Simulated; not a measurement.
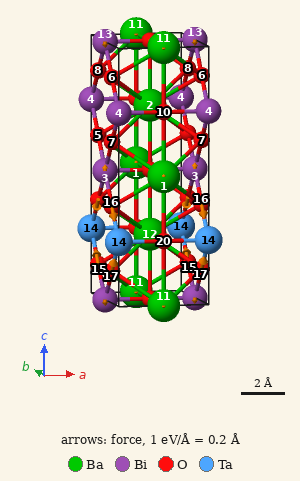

Starting geometry of crystalline Ba₄TaBi₃O₁₂ (set up in Pmmm) with the computed forces as orange arrows. The picture is a ball-and-stick view of the cell of the calculation (origin shifted), seen slightly off an axis.

Case: superlattice of 3 and 1 planes along [1 1 0].

These are results of DFT PBE, scalar-relativistic, plane waves, PAW, not measurements. (plane-wave cutoff 420 eV; k-point mesh 8 × 6 × 4; occupations gaussian; smearing width 0.1 eV; no spin polarisation; cell and atoms relaxed; force threshold 0.01 eV/Å; at most 45 steps)

Is this structure relaxed? If not, where do the atoms go?

It isn't relaxed: the largest force vector, on O atoms, is 4.51 eV/Å. The final displacements follow the starting forces only in part (cosine between the two patterns 0.70). Over 10 accepted moves (12 points after the start) the energy falls by 2.497 eV per cell of the calculation. The largest force component goes from 3.3 to 0.0017 eV/Å. Pressure: 1.77 GPa at the start and 0.01 GPa at the end. At 2 points the geometry stayed and the basis and grid were re-selected for the new cell (energy shift of 31.4 meV per cell of the calculation at most each time). The largest moves relative to the cell, 0.28 Å, are those of O atoms. Largest moves by element: O 0.28 Å, Ba 0.08 Å, Bi 0.05 Å. Ta stays in place. The volume changes by +2.9 %, with a 4.339 → 4.336 Å (−0.1 %), b 6.137 → 6.222 Å (+1.4 %), c 12.274 → 12.466 Å (+1.6 %). Some distances before and after: Ba–O 3.068 → 3.399 Å, Ba–O 3.068 → 2.834 Å, Bi–O 2.170 → 2.399 Å, O–Ta 2.170 → 1.972 Å. Bond angles that change, for instance: O–Bi–O 180.0° → 167.6°, Bi–O–Bi 180.0° → 167.6°, Ba–O–Ba 180.0° → 172.5°. The space group stays Pmmm (No. 47).

Run time: the PBE cell relaxation behind this (20 atoms in its input) needed 12 min of wall time on 2 threads of Intel Xeon Platinum 8375C (Ice Lake), with a peak memory of 1.8 GiB. Launch command: `dft run input.yaml --threads 2 --pin off --max-ram 5120MiB --backend cpu --events-out ev --progress --plain --runs-dir out`. The host was shared with other jobs. The program was a development build.
